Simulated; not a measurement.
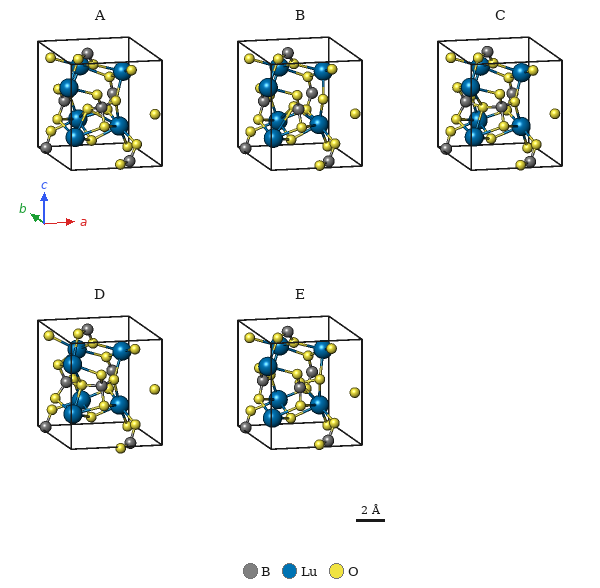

5 geometries from one relaxation of a defect cell of composition Lu6B6O19 (cell charge −1), in shuffled order. Style: ball-and-stick. Shown: the cell of the calculation (origin shifted), slightly off an axis.

Atoms near the defect were shaken at random by about 0.05 Å in each direction, so part of the fall in energy undoes that.

The calculation used DFT PBE, scalar-relativistic, plane waves, PAW. (plane-wave cutoff 420 eV; k-point mesh 2 × 2 × 2; occupations gaussian; smearing width 0.02 eV; mesh shifted by (0.5, 0.5, 0.5); collinear spin; atoms relaxed in a fixed cell; force threshold 0.03 eV/Å; at most 40 steps)

> Put them in the order of the run, from the start to the converged end.

E, B, A, C, D. They are steps 0, 4, 11, 15, 22, at +4.127 eV per cell of the calculation, +1.339 eV per cell of the calculation, +0.621 eV per cell of the calculation, +0.271 eV per cell of the calculation relative to the last. After 21 accepted moves (22 points after the start) the energy has fallen by 4.127 eV per cell of the calculation. Largest force component: 3.1 eV/Å at the start, 0.013 eV/Å at the end. The line search rejected the trial step at point 9 of the run, counted from 0. The atom that moves furthest is an O atom (1.53 Å along [−3 −1 0]). Largest moves by element: O 1.53 Å, Lu 0.58 Å, B 0.31 Å. The lattice vectors keep their values. Among the contacts that change: Lu–O 3.837 → 2.304 Å, B–O 2.761 → 1.529 Å, Lu–O 3.497 → 2.305 Å, Lu–O 2.419 → 3.570 Å. New bonds form, among them: B–O (2.11 → 1.44 Å), B–O (2.76 → 1.53 Å), Lu–O (3.36 → 2.62 Å), Lu–O (3.50 → 2.30 Å). Bonds break, among them: Lu–O (2.42 → 3.57 Å), Lu–O (2.61 → 3.47 Å). Among the angles between lasting bonds that change: B–O–Lu 133.7° → 97.6°, B–O–Lu 126.6° → 100.4°, B–O–Lu 120.2° → 146.3°. The program noted that the starting moments weren't kept.

Limits of the set-up: the periodic images lie only 6.8 Å apart, so the values are limited by the cell's size; the cell is charged, on a uniform background, and energies carry no finite-size correction.

Run time: the PBE relaxation behind this (31 atoms in its input) took 3.7 min of wall time on 8 threads of Intel Xeon 6975P-C (Granite Rapids). Command: `dft run input.yaml --threads 8 --pin off --max-ram 14336MiB --backend cpu --events-out ev --progress --plain --runs-dir out`. The host was shared, and the program was a development build.
